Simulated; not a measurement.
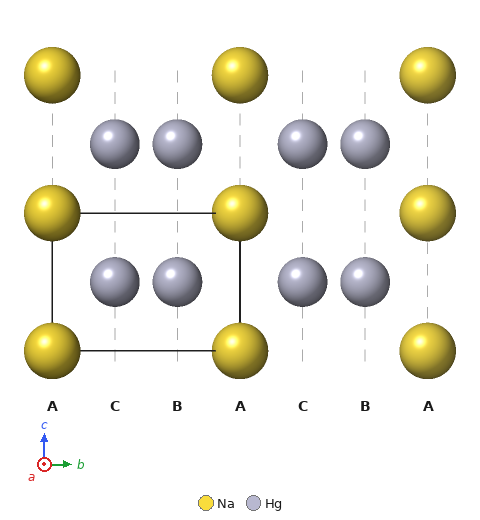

Projection along an edge of the hexagonal mesh, stacking direction c upwards. The dashed lines mark the three columns A (0, 0), B (1/3, 2/3) and C (2/3, 1/3). The sequence starts with the first layer at or above the cell's origin.

System NaHg₂; source of the atomic positions: the geometry relaxed with DFT PBE, scalar-relativistic, plane waves, PAW.

> Give the sequence of layers in one repeat, with element and column.

Na(A) – Hg(B)+Hg(C) (two layers in 3.31 Å).

Heights of the layers:

```json
{"layer": "1", "atoms (column)": "Na(A)", "height (Å)": "0.00", "to next (Å)": "1.65"}
{"layer": "2", "atoms (column)": "Hg(B)+Hg(C)", "height (Å)": "1.65", "to next (Å)": "1.65"}
```

Run time: the PBE cell relaxation behind this (3 atoms in its input) took 44 s on one thread of Intel Xeon 6975P-C (Granite Rapids), with a peak memory of 0.58 GiB. The host was shared, so the time is rough. The program was a development build.
